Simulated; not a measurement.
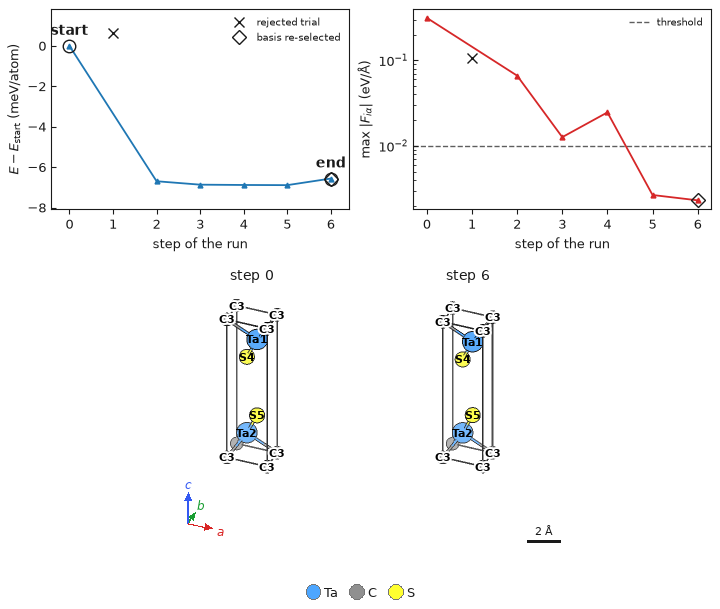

First and last geometry of a relaxation of a crystal of Ta2CS2 (set up in P-3m1), with the history of the run. Style: ball-and-stick. Shown: the cell of the calculation, slightly off an axis.

Theory: DFT PBEsol, scalar-relativistic, plane waves, PAW.

The input:
```yaml
crystal:
  lattice:
    - [3.2867645185, 0.0, 0.0]
    - [-1.6433822592, 2.8464215693, 0.0]
    - [0.0, 0.0, 8.82369465]
  atoms:
    - { symbol: Ta, position: [0.66666667, 0.33333333, 0.86582508] }
    - { symbol: Ta, position: [0.33333333, 0.66666667, 0.13417492] }
    - { symbol: C, position: [0.0, 0.0, 0.0] }
    - { symbol: S, position: [0.33333333, 0.66666667, 0.68411934] }
    - { symbol: S, position: [0.66666667, 0.33333333, 0.31588066] }
basis:
  ecutwfc: 420
kpoints:
  mp_grid: { grid: [12, 12, 4] }
hamiltonian:
  xc: pbesol
scf:
  occupations: { method: gaussian, width: 0.1 }
output:
  forces: true
  stress: true
  eigenvalues: true
relax:
  adjacent_minimum: "off"
  f_tol: 0.01
  max_steps: 80
  cell: { stress_tol: 0.05 }
```

Launched with:
```bash
dft run input.yaml --threads 4 --pin off --max-ram 9216MiB --backend cpu --events-out ev --progress --plain --runs-dir out
```

> Did the run converge, and what did it change?

It converged. Over 4 accepted moves (6 points after the start) the energy falls by 6.6 meV per atom. Largest force component: 0.31 eV/Å at the start, 0.0023 eV/Å at the end. The pressure goes from −3.72 to −0.02 GPa. The line search rejected the trial step at point 1 of the run. At 1 point the geometry stayed and the basis and grid were re-selected for the new cell (energy shift of 0.3 meV per atom at most each time). The largest moves relative to the cell, 0.060 Å, are those of S4 and S5. S5 goes along +c. Largest moves by element: S 0.060 Å, Ta 0.016 Å. C stays in place. The volume changes by −4.0 %, with a = b 3.287 → 3.247 Å (−1.2 %), c 8.824 → 8.676 Å (−1.7 %). Some distances before and after: Ta1–Ta1 3.287 → 3.247 Å, Ta1–C3 2.237 → 2.215 Å, Ta1–Ta2 3.034 → 3.013 Å, Ta1–S4 2.484 → 2.478 Å. The space group stays P-3m1 (No. 164). The run took 30 s on 4 threads of AMD EPYC 7571 (shared host), peak memory 0.56 GiB.

| step | E − E(0), meV/atom | largest force component, eV/Å | pressure, GPa | volume, Å³/atom | note |
| --- | --- | --- | --- | --- | --- |
| 0 | 0.00 | 0.3138 | -3.72 | 16.510 |  |
| 1 | 0.64 | 0.1071 | 2.54 | 15.480 | rejected |
| 2 | -6.69 | 0.0662 | 0.04 | 15.957 |  |
| 3 | -6.86 | 0.0126 | -0.04 | 15.855 |  |
| 4 | -6.88 | 0.0246 | 0.08 | 15.845 |  |
| 5 | -6.89 | 0.0027 | 0.01 | 15.843 |  |
| 6 | -6.56 | 0.0023 | -0.02 | 15.843 | same geometry, new basis |
